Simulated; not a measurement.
**Band-structure calculation of Sb**

Sb (Pm-3m, 1 atom in the cell), computed with DFT PBE, scalar-relativistic, plane waves, PAW, no spin polarisation.

The structure derives from an entry of the Crystallography Open Database.

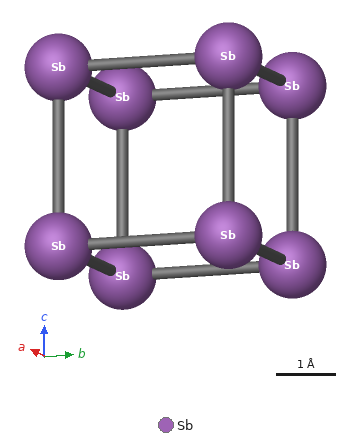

Figure 1. The structure (ball-and-stick view of the cell of the calculation, seen at an oblique angle). Near neighbours in the crystal (not all of them lie inside the picture): Sb has 6 Sb at 3.11 Å.

**Input**
```yaml
crystal:
  lattice:
    - [3.110461199, 0.0, 0.0]
    - [0.0, 3.110461199, 0.0]
    - [0.0, 0.0, 3.110461199]
  atoms:
    - { symbol: Sb, position: [0.0, 0.0, 0.0] }
basis:
  ecutwfc: 420
kpoints:
  mp_grid: { grid: [14, 14, 14] }
  band_path:
    path:
      - [[0.0, 0.0, 0.0], [0.0, 0.5, 0.0], [0.5, 0.5, 0.0], [0.0, 0.0, 0.0], [0.5, 0.5, 0.5], [0.0, 0.5, 0.0]]
      - [[0.5, 0.5, 0.5], [0.5, 0.5, 0.0]]
    npoints: 14
hamiltonian:
  xc: pbe
scf:
  occupations: { method: gaussian, width: 0.1 }
  n_extra_bands: 6
output:
  forces: true
  stress: true
  eigenvalues: true
  populations: true
  dos: { projected: true, de: 0.02, nscf_kmesh: { grid: [21, 21, 21] } }
  bader: true
  write_density: true
  write_potential: true
  elf: true
  volumetric_format: npy
```

Run on 1 thread of Arm Neoverse V1, 24 GiB of memory available, shared host.

Command:
```bash
dft run input.yaml --threads 1 --pin off --max-ram 2560MiB --backend cpu --events-out ev --progress --plain --runs-dir out
```

**What the program printed**
```
scf.n_extra_bands = 6 over 8 filled bands (N_el = 15.0): the run solves 14 bands
Engine: dft, aarch64-unknown-linux-gnu
Pseudopotentials: kind: paw
Pseudopotential: Sb, paw, valence charge 15, recommended cutoff 420 eV (normal), Sb.paw
Functional definition: PBE
  parameter kappa = 0.804
  parameter beta = 0.06672455060314922
  exchange = pbe_x(kappa = kappa, mu = beta*pi^2/3)
  correlation = pbe_c(beta = beta)
Crystal: 1 atoms, lattice volume = 30.094 Å³
Basis set: ecut = 420 eV, 619 PW (Γ), exchange–correlation on 48×48×48 points (8 copies of the dense FFT grid, shifted against one another)
Bands: 14, of which v1, the nominal top of the filled ones, is band 8 counted from 1 (7 counted from 0)
Symmetry: 48 space group operations
Space group: Pm-3m (ITA 221), of the structure as read, at distance tolerance 3.1e-5 Å
k-points: 120 of 2744
Non-local potential: Sb, projectors of the file, l = 0: 2, l = 1: 2, l = 2: 2, l = 3: 2
PAW form: soft (Blöchl's): semilocal exchange-correlation on the pseudo side does not see the compensation charge
PAW one-centre angular grid: Sb, 590 points (default); XC on 64 Gauss nodes
Initial density: superposition of atomic densities (neutral atoms: chi_scale 0, normalization atom), corrected by the library's trained network
Initial wavefunctions: pseudopotential atomic-orbital guess
Functional: x = pbe(κ = 0.804, μ = 0.2195149727645171), c = pbe(β = 0.06672455060314922)
SCF iter   1: F=—  HF=-6484.445028 eV  |F-HF|=—  |Δ(HF+E_count)|=         —  Δρ=4.70e-4  dr2=2.87e-5  ethr=1.77e-3  ⟨swp⟩=5.1  Hψ=9500  notcnv=0  defer=12
preconditioner: auto → none  [metal: Δε(μ)=0.046 eV  Ē_g=14.520 eV  σ=0.100 eV  W_gap=0.26  n_scr=6 (ndim 8)  ℏωp=15.1 eV  f_vac=0.002  D(μ)=0.76/eV (n_scr^D=6)  sad-step TF]
SCF iter   2: F=—  HF=-6484.444401 eV  |F-HF|=—  |Δ(HF+E_count)|=   6.27e-4  Δρ=2.59e-4  dr2=1.18e-5  ethr=1.91e-7  ⟨swp⟩=3.0  Hψ=3742  notcnv=0  defer=16
SCF iter   3: F=—  HF=-6484.444436 eV  |F-HF|=—  |Δ(HF+E_count)|=   3.50e-5  Δρ=1.12e-4  dr2=2.48e-6  ethr=7.87e-8  ⟨swp⟩=2.0  Hψ=2379  notcnv=0  defer=16
SCF iter   4: F=—  HF=-6484.444440 eV  |F-HF|=—  |Δ(HF+E_count)|=   3.25e-6  Δρ=4.97e-5  dr2=6.68e-7  ethr=1.65e-8  ⟨swp⟩=2.0  Hψ=1768  notcnv=0  defer=16
iter 5 did not close the SCF: its close was put off for the readings that it lacked (scf_convergence_deferred on its scf_iter line)
SCF iter   5: F=-6484.444439 eV  HF=-6484.444439 eV  |F-HF|=1.97e-9  |Δ(HF+E_count)|=   4.51e-7  Δρ=3.64e-6  dr2=2.29e-9  ethr=4.45e-9  ⟨swp⟩=2.0  Hψ=2378  notcnv=0  defer=16
SCF iter   6: F=-6484.444439 eV  HF=-6484.444439 eV  |F-HF|=3.18e-10  |Δ(HF+E_count)|=   2.37e-9  Δρ=1.01e-6  dr2=2.88e-10  ethr=1.53e-11  ⟨swp⟩=9.2  Hψ=9742  notcnv=0
SCF 1 converged in 6 iterations: F = -6484.444439 eV  dr2 = 2.88e-10
  greatest PAW one-centre occupation: 0.996 electrons in one spin orbital (limit 2), on the Sb atom at site 0 (counted from 0), in its partial waves of l = 2
NSCF: frozen V_eff on 86 k-points
NSCF: frozen V_eff on 286 k-points
SCF converged after 6 iterations
Free energy (F): -6484.444439 eV
Harris-Foulkes:  -6484.444439 eV  (|F-HF|=3.18e-10)
Internal energy: -6484.440651 eV  (E = F + TS)
E sigma→0 (E₀):  -6484.442545 eV
Entropy (-TS):   -0.003788 eV (-3.788 meV/atom)
Fermi energy:    9.779271 eV
--- Per-component energies (eV) ---
  E_band       = -168.707472
  E_kinetic    = 206.481058
  E_local      = -1576.527091  (includes V_loc(G=0)·N_el)
  E_nonlocal   = 362.025848
  E_hartree    = 714.733128
  E_xc         = -138.288419
  E_vxc        = -96.043478  (∫ρ·V_xc dr)
  E_paw        = -4575.171526  (= ΣΔE_a)
  E_vpaw       = -494.109168  (= ΣTr[D̂ρ^β])
  E_aug_tail   = -0.000002  (compensation charges beyond the density's cutoff)
  E_ewald      = -1477.693648
  E_smearing   = -0.003788  (= −TS)
  E_closure    = 0.000000  (closes the sum)
  Σ components = -6484.444439   (vs F -6484.444439, Δ=0.00e0)
--- Forces (eV/Å), atoms counted from 1 ---
  atom   1  Sb    -0.00000000    -0.00000000    -0.00000000
  max |Σ_I F_I| component: 2.55e-31 eV/Å
--- Stress (GPa, compression-positive) ---
        0.002384       0.000000       0.000000
        0.000000       0.002384       0.000000
        0.000000       0.000000       0.002384
  P = ⅓ Tr σ = 0.0024 GPa (0.024 kbar)
--- Band table (eV; the first three rows and the last of 120) ---
  k-point 0: bands = ["-19.3397", "-19.3397", "-19.1700", "-19.1700", "-19.1700", "-2.4780", "13.0884", "13.0884", "13.0884", "16.9432", "16.9432", "18.0483", "28.5120", "28.5120"]
  k-point 1: bands = ["-19.3393", "-19.3322", "-19.1721", "-19.1721", "-19.1698", "-2.4046", "12.1550", "13.1607", "13.1607", "17.0052", "17.4907", "18.6268", "27.8459", "28.0769"]
  k-point 2: bands = ["-19.3384", "-19.3111", "-19.1781", "-19.1781", "-19.1693", "-2.1864", "10.4560", "13.3719", "13.3719", "17.1906", "17.8673", "20.5193", "26.5323", "26.8050"]
  k-point 119: bands = ["-19.2607", "-19.2607", "-19.2607", "-19.0970", "-19.0970", "5.2546", "8.2438", "8.2438", "8.2438", "14.7431", "14.7431", "14.7431", "16.8114", "34.0245"]
--- Löwdin populations: 1 site ---
  site symbol       q [e]
     0     Sb     14.9658
  spilling = 0.002282 (of n_electrons = 15.000000)
--- Bader charges: 1 site ---
  site symbol  charge [e]  shift [e]
     0     Sb      0.0000     0.0000
  estimated error of the sums over rays = 7.7e-7 e
```

**File bader_charges.tsv**
```
# site	symbol	x_ang	y_ang	z_ang	partial_charge_e	electrons	volume_ang3	relative_density_drop	shared_charge_e	partial_wave_shift_e
# quadrature_error_electrons = 7.7e-7
0	Sb	0.0000	0.0000	0.0000	0.00000	51.00000	30.09	-	0.00000	0.00000
```

**File populations.tsv**
```
# site	symbol	l	j	q
# orbitals = lowdin
# n_electrons = 15.000000
# spilling = 0.002282
0	Sb	0_5S	-	1.804255
0	Sb	1_5P	-	3.163546
0	Sb	2_4D	-	9.997976
```

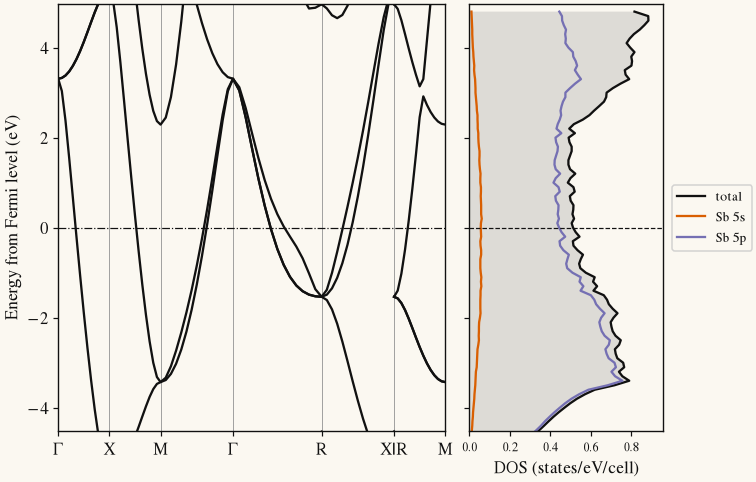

Figure 2. Band structure along Γ–X–M–Γ–R–X|R–M and density of states (projected on Löwdin-orthogonalised atomic shells), with energies from the Fermi level. Bands cross the Fermi level: a metal at this level of theory.

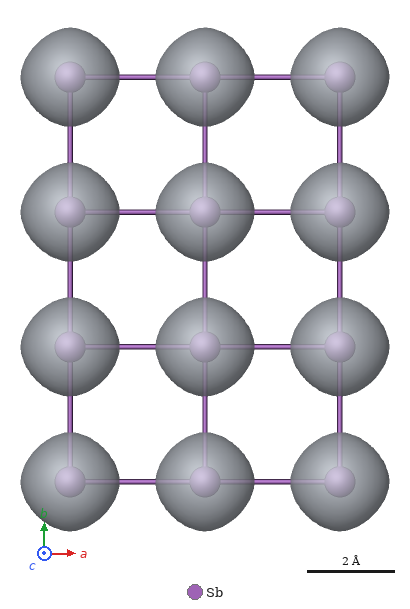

Figure 3. Isosurface of the valence pseudo-density at 0.4 e/Å³ (grey), seen along the c axis. Sticks mark near contacts. The outline is the cell set on symmetry axes. At this value the density breaks into separate islands; it holds about 75 % of the electrons treated as valence (semicore included). It is pinched off along the Sb–Sb (3.11 Å) contacts. On the grid the lowest density along these lines, outside the cores, is 0.25 e/Å³ (Sb–Sb, 3.11 Å). The fields are those of the smooth PAW valence density.

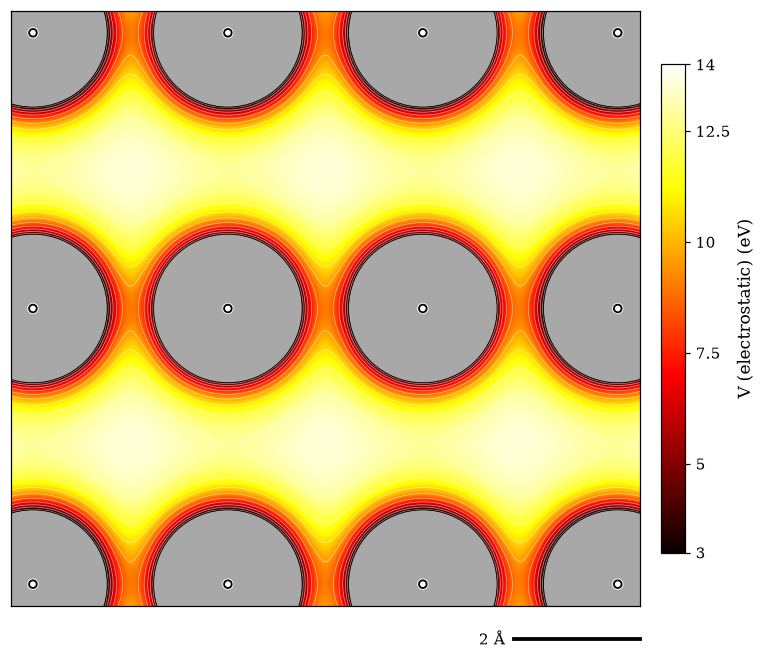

Figure 4. Electrostatic potential energy of an electron on the (011) plane of the conventional cell. Circles mark the nuclei in the plane (Sb). Grey discs, where drawn, cover atomic cores. The section cuts through Sb sites. Outside the cores the potential energy rises away from the atoms and is highest about 2.7 Å from the nearest atoms; outside the discs it spans about 10 eV, and its zero is arbitrary.

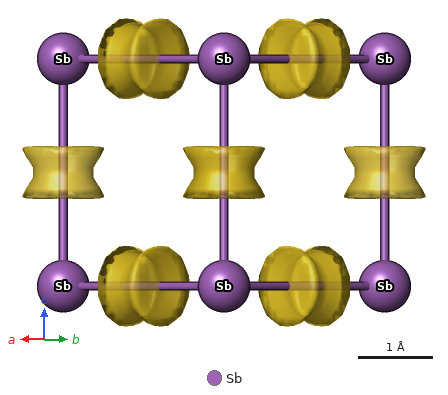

Figure 5. Isosurface of the ELF at 0.5 (yellow), seen along [110]. Only the valence region is drawn (cores and ρ < 0.01 e/Å³ removed). Sticks mark near contacts. The outline is the cell set on symmetry axes. Values along some short contacts: Sb–Sb (3.11 Å): the ELF is about 0.55 at the midpoint, as expected for nearly free electrons, as in a simple metal.

**Key numbers**

- outcome: converged
- space group (tolerance 0.01 Å): Pm-3m (221)
- electrons treated: 15
- free energy: −6484.4444 eV
- Fermi energy: 9.779 eV
- gap on the k-point mesh: none (metallic)
- pressure: 0.00 GPa
- largest force (length of the vector): under 0.001 eV/Å
- wall time: 10 s
- peak memory: 0.32 GiB
